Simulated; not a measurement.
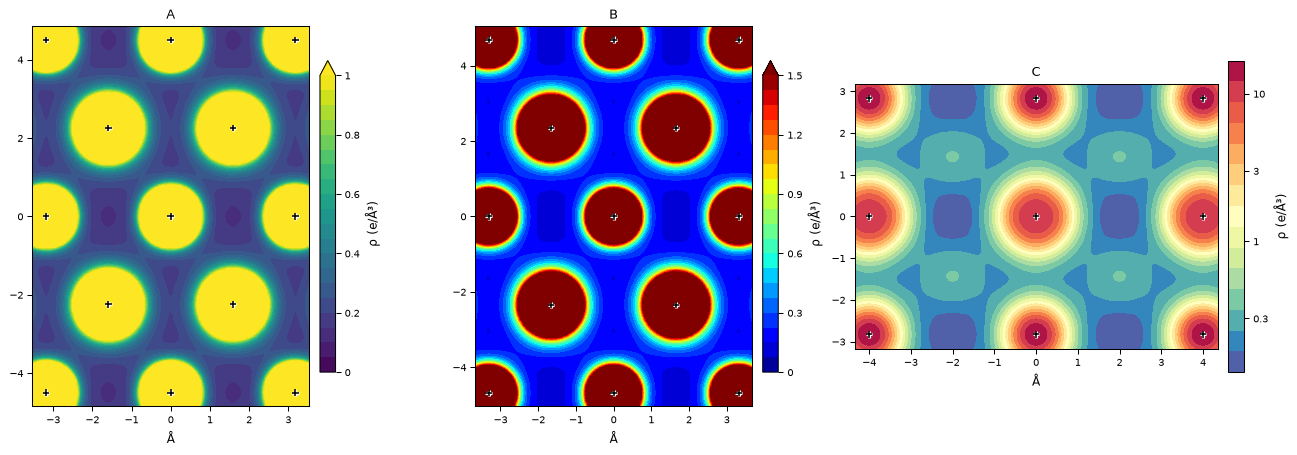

The valence electron density of 3 systems, each on a plane through atoms (crosses mark nuclei in the plane).

These are results of an electronic-structure code, DFT PBE, scalar-relativistic, plane waves, PAW, not measurements.

System 1: TiPd, the (011̄) plane of the conventional cell. Space group Pm-3m; started from the TiPd prototype; computed without spin polarisation.

System 2: MnHg, the (011̄) plane of the conventional cell. Space group Pm-3m; started from the MnHg prototype; spin-polarised.

```cif
data_structure
_symmetry_space_group_name_H-M 'P 1'
_symmetry_Int_Tables_number 1
_cell_length_a 3.3150
_cell_length_b 3.3150
_cell_length_c 3.3150
_cell_angle_alpha 90.000
_cell_angle_beta 90.000
_cell_angle_gamma 90.000
_cell_volume 36.43
loop_
_atom_site_label
_atom_site_type_symbol
_atom_site_fract_x
_atom_site_fract_y
_atom_site_fract_z
_atom_site_occupancy
Mn1 Mn 0.50000 0.50000 0.50000 1
Hg1 Hg 0.00000 0.00000 0.00000 1
```

System 3: SnPt3, the (110) plane of the conventional cell. Space group Pm-3m; started from the SnPt3 prototype; computed pressure about 10 GPa in this cell.

```cif
data_structure
_symmetry_space_group_name_H-M 'P 1'
_symmetry_Int_Tables_number 1
_cell_length_a 4.0000
_cell_length_b 4.0000
_cell_length_c 4.0000
_cell_angle_alpha 90.000
_cell_angle_beta 90.000
_cell_angle_gamma 90.000
_cell_volume 64.00
loop_
_atom_site_label
_atom_site_type_symbol
_atom_site_fract_x
_atom_site_fract_y
_atom_site_fract_z
_atom_site_occupancy
Sn1 Sn 0.00000 0.00000 0.00000 1
Pt1 Pt 0.00000 0.50000 0.50000 1
Pt2 Pt 0.50000 0.00000 0.50000 1
Pt3 Pt 0.50000 0.50000 0.00000 1
```

**Which map belongs to which system?**

Panel A is system 1, TiPd: the plane holds Ti and Pd. Ti–Pd (2.75 Å): ρ is about 0.27 e/Å³ halfway. Panel B is system 2, MnHg: the plane holds Mn and Hg. Mn–Hg (2.87 Å): ρ is about 0.24 e/Å³ halfway. Panel C is system 3, SnPt3: the plane holds Sn and Pt. Sn–Pt (2.83 Å): ρ at the midpoint is about 0.32 e/Å³.

Run times: 3 timed runs behind this (PBE single point; inputs of 2 to 4 atoms) took 1 to 6.8 s of wall time each, on 4 threads of various Arm Neoverse and Intel Xeon processors. Launch command: `dft run input.yaml --threads 4 --pin off --max-ram 9216MiB --backend cpu --events-out ev --progress --plain --runs-dir out`. The hosts were shared, so the times are rough. The program was a development build.
